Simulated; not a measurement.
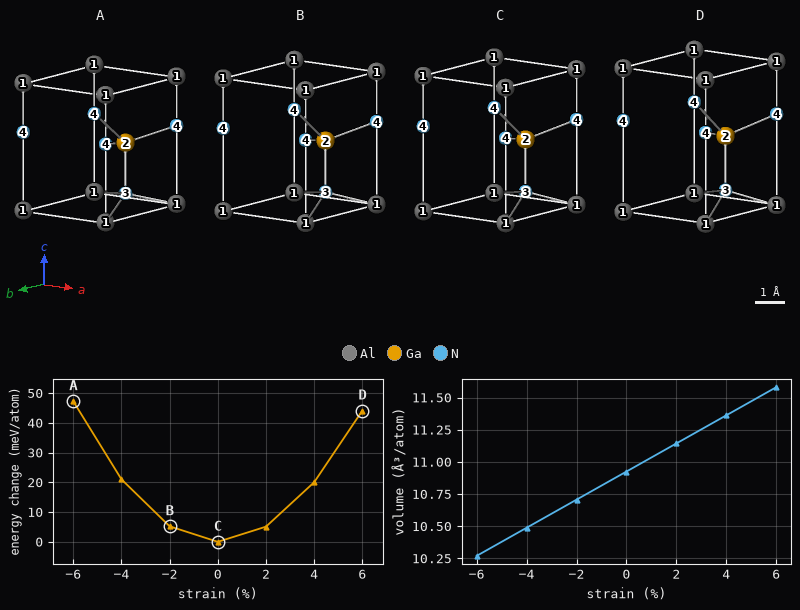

Members of a series of calculations on crystalline AlGaN2 (set up in P3m1), marked on the first curve. A ball-and-stick model of the cell of the calculation, seen from a free direction.

Method: DFT PBEsol, scalar-relativistic, plane waves, PAW. Set-up: plane-wave cutoff 420 eV; k-point mesh 12 × 12 × 6; occupations gaussian; smearing width 0.02 eV; no spin polarisation.

Question: Which kind of strain is it, and how does the structure respond?

Answer: Strain along c alone, the other axes held, atoms relaxed. A (strain −6.0 %): energy change 47.3 meV/atom, volume 10.27 Å³ per atom. B (strain −2.0 %): energy change 5.2 meV/atom, volume 10.71 Å³ per atom. C (strain 0.0 %): energy change 0.0 meV/atom, volume 10.93 Å³ per atom. D (strain 6.0 %): energy change 44.1 meV/atom, volume 11.58 Å³ per atom. The rest compares A with D. The volume changes by +12.8 %, with a = b unchanged at 3.147 Å, c 4.791 → 5.402 Å (+12.8 %). Some distances before and after: Ga–N 1.903 → 1.961 to 2.044 Å, Al–N 1.852 → 1.976 Å, Al–N 1.877 → 1.928 Å.

Wall-clock times with 4 atoms in the input, where recorded: PBEsol single point, 6.4 s; PBEsol relaxation (6 runs), 26 to 48 s each. They ran on one thread of Arm Neoverse V2. This isn't a like-for-like benchmark. The hosts were shared, and the program was a development build.
